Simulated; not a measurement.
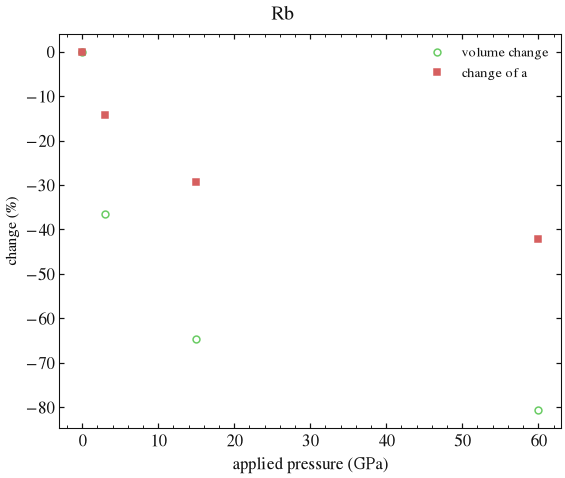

The plot gives the computed volume change and change of a against applied pressure for Rb, space group I4/mmm (No. 139).

Cell as given: a = 4.835 Å, b = 4.835 Å, c = 4.835 Å, α = 107.54°, β = 107.54°, γ = 113.40°; 1 atom.

How it was computed, with an electronic-structure code: volume, enthalpy and cell of a crystal along a series of hydrostatic pressures at zero temperature, keeping its symmetry; changes are against the given cell; the k mesh follows the cell and the gap; plane waves with PAW datasets, Γ-centred k mesh. Level: PBEsol, no spin polarisation.

wave cutoff 420 eV; occupations Gaussian; k mesh at zero pressure 12×12×12; smearing width at zero pressure 0.1 eV.

The change of b equals the change of a; the change of c equals the change of a.

The points at applied pressure 8 GPa and 30 GPa are left out of the plot. What values does the calculation give there?

| applied pressure (GPa) | volume change (%) | change of a (%) |
| --- | --- | --- |
| 8 | −53.06 | −22.36 |
| 30 | −75.10 | −37.08 |

Timing: 6 timed runs behind this took 9 to 32 s of wall time each (median 28 s), on one thread of Arm Neoverse N1 (where recorded). Of these: PBEsol cell relaxation, 32 s. Some hosts were shared, and the program was a development build.
